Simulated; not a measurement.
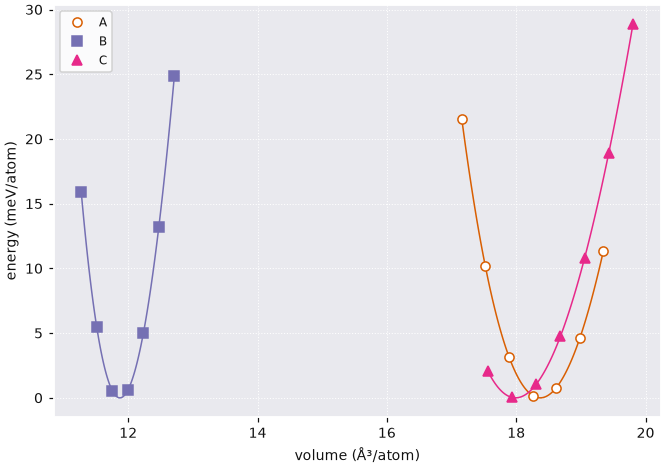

The figure shows the energy against volume, with one curve for each element, for Cu, Ga and Ge (all in space group Cmcm (No. 63)). The labels are replaced by letters.

Calculation: plane-wave DFT, no spin polarisation; energies at scaled volumes of the given cell, shape and fractions fixed, counted from the fit's minimum, third-order Birch-Murnaghan fit. Level: PBEsol.

- occupations: Fermi–Dirac
- smearing width: 0.05 eV
- potentials: built-in PAW
- wave cutoff: 420 eV
- density cutoff: 1680 eV

Which letter stands for which compound?

A: Ge; B: Cu; C: Ga.

Limits of the calculation: the atomic fractions, and in a volume scan the shape, are frozen while scaling, which makes layered, chain and framework solids too stiff.

Run times: 3 timed runs behind this (PBEsol equation of state; inputs of 2 atoms) took 20 to 38 s of wall time each, on 1 to 2 threads of Intel Xeon at 2.3 GHz or Intel Xeon at 2.7 GHz. The hosts were shared, and the program was a development build.
